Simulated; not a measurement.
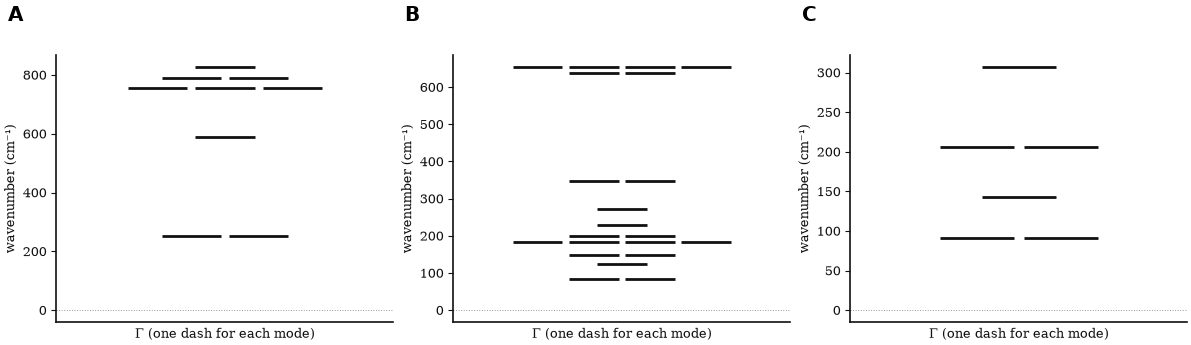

Each panel shows the zone-centre optical phonon frequencies (the three acoustic modes are left out) for one of these solids: MgBr₂, P-3m1 (No. 164), 27.8 Å³/atom; Nb₂AlC, P6_3/mmc (No. 194), 14.3 Å³/atom; SiC, P6_3mc (No. 186), 10.3 Å³/atom.

How it was computed, with an electronic-structure code: harmonic phonon frequencies at the zone centre with atoms at rest in the given cell, without the long-range term of polar modes, the three translations left out, imaginary frequencies are negative; plane waves with PAW datasets, Γ-centred k mesh. Level: PBEsol, no spin polarisation.

> Match the panels to the solids.

A is SiC (modes from 253.3 to 825.5 cm⁻¹); B is Nb₂AlC (modes from 83.5 to 653.0 cm⁻¹); C is MgBr₂ (modes from 91.2 to 306.5 cm⁻¹).

For Nb₂AlC, limits of the calculation: metal sensitive to the k mesh.

Run times: 3 timed runs behind this (PBEsol phonon) took 4.9 to 9.6 min of wall time each, on 1 to 2 threads of AMD EPYC 7R43 (Zen 3) or Intel Xeon Platinum 8375C (Ice Lake). The hosts were shared with other jobs. The program was a development build.
